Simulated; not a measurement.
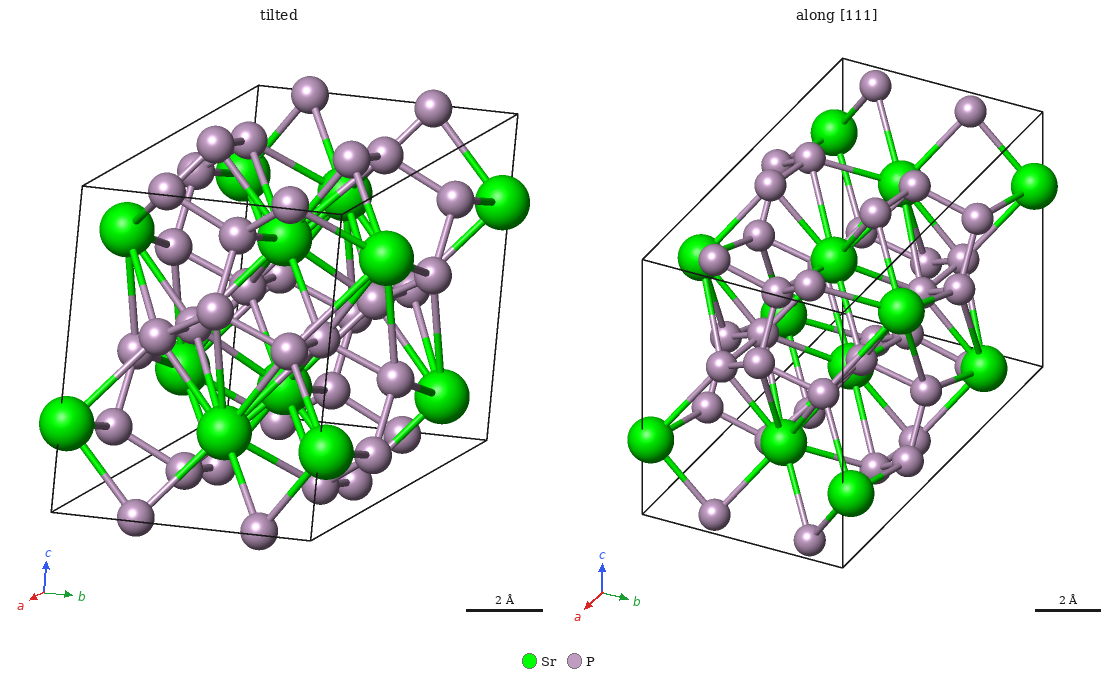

Ball-and-stick representation of a periodic structure, projected slightly off an axis and along [111]. One conventional unit cell is outlined, and atoms on its boundary appear in each equivalent place.

Its composition is SrP3. It is base-centred monoclinic, space group C2/m (No. 12). In the cell are 8 Sr, 24 P, which makes 8 formula units. Sr takes two kinds of site: 4i with nine P at about 3.1 to 3.5 Å; 4i with eleven P at about 3.1 to 3.6 Å. The coordination, counted out to bonding distance, is P 5 to 6 (mean 5.7). With all bonds counted the structure is a three-dimensional framework. Leaving out the bonds to Sr, what remains is P layers parallel to (20-1).

Origin of the cell: a structure listed in the Materials Project. This is the structure after a relaxation with DFT PBE, scalar-relativistic, plane waves, PAW.

Cost: the PBE cell relaxation behind this (16 atoms in its input) took 4.6 min on one thread of Intel Xeon 6975P-C (Granite Rapids), with a peak memory of 1.1 GiB. The host was shared with other jobs. The program was a development build.
